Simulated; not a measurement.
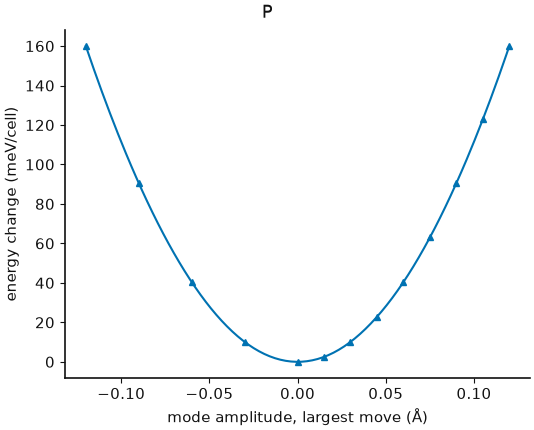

**Figure.** Energy change against mode amplitude for P, space group Pmna (No. 53).

The points at mode amplitude −0.09, −0.03, 0.06 and 0.12 follow from computed ones by symmetry.

The energy rises on both sides of the starting structure, which is therefore the lowest of these points. The energy change is 159.9 meV/cell at mode amplitude −0.120 Å and 159.9 meV/cell at 0.120 Å; the lowest computed point is at mode amplitude 0.000 Å (0.0 meV/cell). The harmonic force constant k (E = k x²/2 near the start) is 22.5 eV/Å². The phonon wavenumber is 222 cm⁻¹.

Computed with an electronic-structure code: a normal mode of the cell frozen into a crystal at growing amplitude, by plane-wave density functional theory with PAW datasets, free energies less that of the undisturbed cell; scalar-relativistic. Level: PBEsol, no spin polarisation.

| setting | value |
| --- | --- |
| wave cutoff | 420 eV |
| k mesh | 8×6×1 |
| occupations | Gaussian |
| smearing width | 0.05 eV |
| k shift | (0, 0, 0) (mesh steps) |
| start | relaxed |

The given structure:
```yaml
crystal:
  lattice:
    - [-3.28437, 0.00000, 0.00000]
    - [0.00000, 0.00000, -4.43691]
    - [0.00000, -69.74949, 0.00000]
  atoms:
    - { symbol: P, position: [0.00000, 0.41738, 0.01516] }
    - { symbol: P, position: [0.00000, 0.41738, 0.51516] }
    - { symbol: P, position: [0.00000, 0.58262, 0.48484] }
    - { symbol: P, position: [0.00000, 0.58262, 0.98484] }
    - { symbol: P, position: [0.50000, 0.91738, 0.48484] }
    - { symbol: P, position: [0.50000, 0.91738, 0.98484] }
    - { symbol: P, position: [0.50000, 0.08262, 0.01516] }
    - { symbol: P, position: [0.50000, 0.08262, 0.51516] }
```

Displacement pattern for amplitude 1 (x, y, z for each atom, in the order of the cell):
```
atom     x      y      z
  P1  0.00   0.00   0.00
  P2  0.00  -0.01   1.00
  P3  0.00   0.01  -1.00
  P4  0.00   0.00   0.00
  P5  0.00  -0.01  -1.00
  P6  0.00   0.00   0.00
  P7  0.00   0.00   0.00
  P8  0.00   0.01   1.00
```

Time and hardware: 9 of the runs behind this (PBEsol single point; inputs of 8 atoms) took 14 to 19 s of wall time each (median 15 s), on 2 threads of AMD EPYC 7R43 (Zen 3). Launch command: `dft run input.yaml --threads 2 --pin off --max-ram 5120MiB --backend cpu --events-out ev --progress --plain --runs-dir out`. The hosts were shared with other jobs. The program was a development build.
